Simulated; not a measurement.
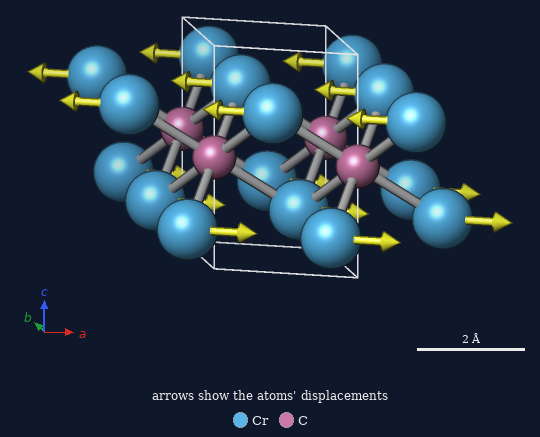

Phonons of crystalline Cr2C, space group P-3m1 (No. 164), at the zone centre. The optical levels lie at 250 (×2), 372, 659, 686 (×2) cm⁻¹. One mode is drawn. The yellow arrows give the relative displacements of the atoms. Style: ball-and-stick. Shown: the cell of the calculation, slightly off an axis.

All numbers below come from an electronic-structure code, DFT PBE, scalar-relativistic, plane waves, PAW. Set-up: plane-wave cutoff 420 eV; k-point mesh 18 × 18 × 12; occupations fermi dirac; smearing width 0.15 eV; no spin polarisation.

The frequencies depend somewhat on the k-mesh and the smearing.

### To which level does it belong?

The level at 250 cm⁻¹. This is the E_g mode (doubly degenerate; one member of the set is drawn), the lowest optical level, Raman-active by symmetry. The C atoms stay at rest; all motion is along a; atoms of one kind move against one another, with no net shift of their sublattice.

Limits of the set-up: an element that often carries a moment was run without spin polarisation.

Time and hardware: the PBE phonon run behind this took 13 min of wall time on one thread of AMD EPYC (Zen 3), with a peak memory of 1.9 GiB. Command: `dft run input.yaml --threads 1 --pin off --max-ram 2560MiB --backend cpu --events-out ev --progress --plain --runs-dir out`. The host was shared with other jobs. The program was a development build.
